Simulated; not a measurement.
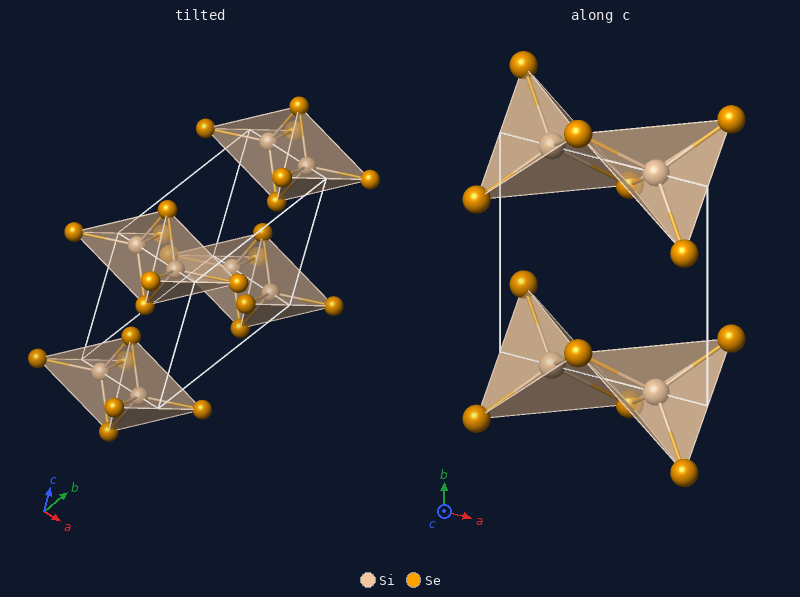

View slightly off an axis and along the c axis, drawn as a polyhedral model. The lines enclose the conventional unit cell; boundary atoms appear with their images. Some atoms of the next cells are drawn as well.

SiSe2, space group P-1 (No. 2), a = 5.848 Å, b = 5.980 Å, c = 6.204 Å, α = 63.25°, β = 63.38°, γ = 89.97°. Provenance: a structure listed in the Materials Project. The cell was then strained or its atoms displaced on purpose. It was run through an electronic-structure code as a DFT input.

This one geometry was computed with an electronic-structure code (DFT, plane waves, PAW) at three levels of theory: PBE, r2SCAN and HSE06.

**Which level gives the highest pressure at this volume, and what does that say about its equilibrium volume?**

Highest: PBE (2.4 GPa), which points to the largest equilibrium volume. Lowest, with the smallest volume: r2SCAN (0.7 GPa) and HSE06 (0.7 GPa). Levels within 0.5 GPa of each other can't be told apart.

**How does the band gap change with the level of theory?**

PBE: a gap of 1.68 eV, indirect; r2SCAN: a gap of 2.03 eV, indirect; HSE06: a gap of 2.62 eV, indirect.

**Collect the results in a table.**

| level | cutoff (eV) | k-mesh of the run's cell | gap (eV) | pressure (GPa) |
| --- | --- | --- | --- | --- |
| PBE | 420 | 6×6×6 | 1.68 | 2.4 |
| r2SCAN | 500 | 6×6×6 | 2.03 | 0.7 |
| HSE06 | 420 | 4×4×4 | 2.62 | 0.7 |

Gaps are taken on the k-mesh, the band path or extra points of each run.

Wall-clock times with 6 atoms in the input: PBE single point, 6.7 s; r2SCAN single point, 14 s; HSE06 single point, 2.9 min. They ran on 4 threads of Intel Xeon 6975P-C (Granite Rapids). Launch command: `dft run input.yaml --threads 4 --pin off --max-ram 4608MiB --backend cpu --events-out ev --progress --plain --runs-dir out`. The times give a sense of scale, and aren't a controlled comparison. The hosts were shared, and the program was a development build.
